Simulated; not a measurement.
Consider CaCd.

```xyz
2
Lattice="3.7700 0.0000 0.0000 0.0000 3.7700 0.0000 0.0000 0.0000 3.7700" Properties=species:S:1:pos:R:3 pbc="T T T"
Ca    0.0000    0.0000    0.0000
Cd    1.8850    1.8850    1.8850
```

Space group Pm-3m; a structure from a database of computed crystals, not necessarily the ambient phase.

These are results of an electronic-structure code, DFT, PBEsol, PAW with the program's default frozen-core files, scalar-relativistic; relaxation of cell and atoms, not measurements.

Question: What will maps of the valence pseudo-density and electron localisation function show?

Answer: Ca–Cd (3.26 Å): ρ is about 0.11 e/Å³ halfway, with its minimum of 0.1 e/Å³ about 1.5 Å from Ca; the ELF is about 0.25 at the midpoint (no localised pair shows between them).

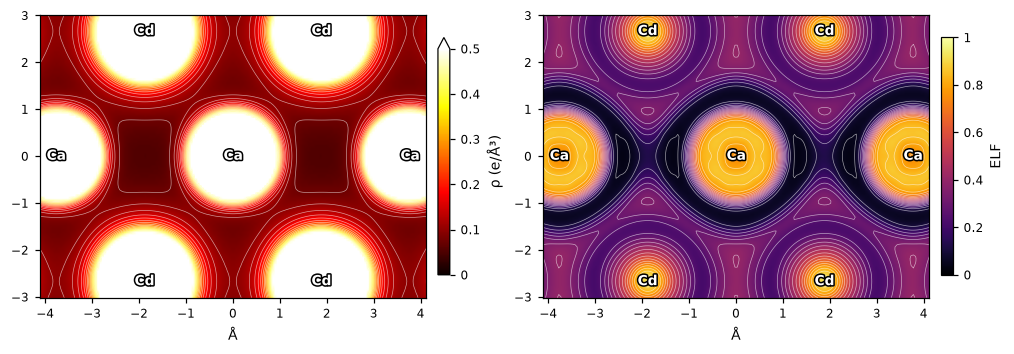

Computed valence pseudo-density and electron localisation function on the (11̄0) plane of the conventional cell, in this order. 

In a PAW calculation such maps are meaningful between the atoms, not at the nuclei.

Timing: the PBEsol relaxation behind this (2 atoms in its input) took 7.1 s (wall time) on one thread of Intel Xeon 6975P-C (Granite Rapids), with a peak memory of 0.43 GiB. The host was shared, and the program was a development build.
